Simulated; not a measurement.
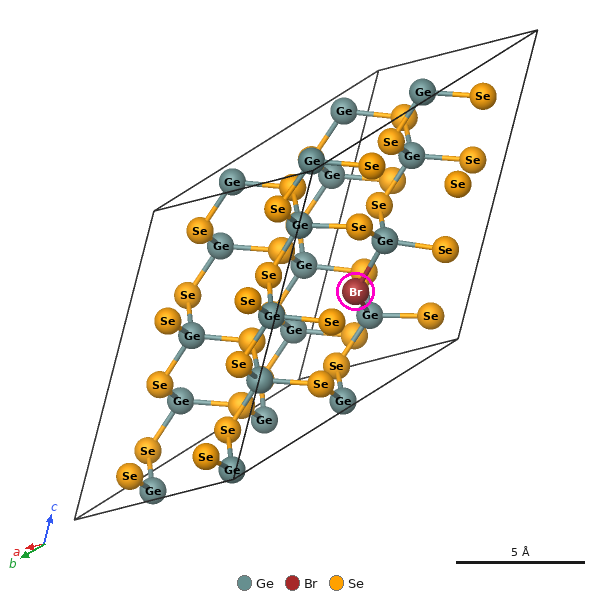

The figure gives a ball-and-stick picture of the atoms, viewed from a general direction. The edges of the supercell are marked. The host is GeSe2, in a cell of 48 sites, and the cell is neutral. A ring marks the defect's site.

Q: Which defect is modelled here, and what are its neighbours?

A: Bromine on a selenium site (a substitutional impurity). It is bonded to two Ge in a bent arrangement at about 2.6 Å.

Level of theory and settings: unnamed code, DFT PBE, scalar-relativistic, plane waves, PAW, E_cut = 420 eV, a 2×2×2 k-point grid, Gaussian smearing of 0.01 eV, collinear spins.

Q: Does the defective cell carry a moment?

A: Yes, a net moment of 1.0 μB per cell in this solution.

The atoms were relaxed in the host's cell with DFT PBE, scalar-relativistic, plane waves, PAW.

Time and hardware: the PBE relaxation behind this (48 atoms in its input) took 9.3 min of wall time on 4 threads of AMD EPYC 9R45 (Zen 5), with a peak memory of 8 GiB. The machine was shared with other jobs. The program was a development build.
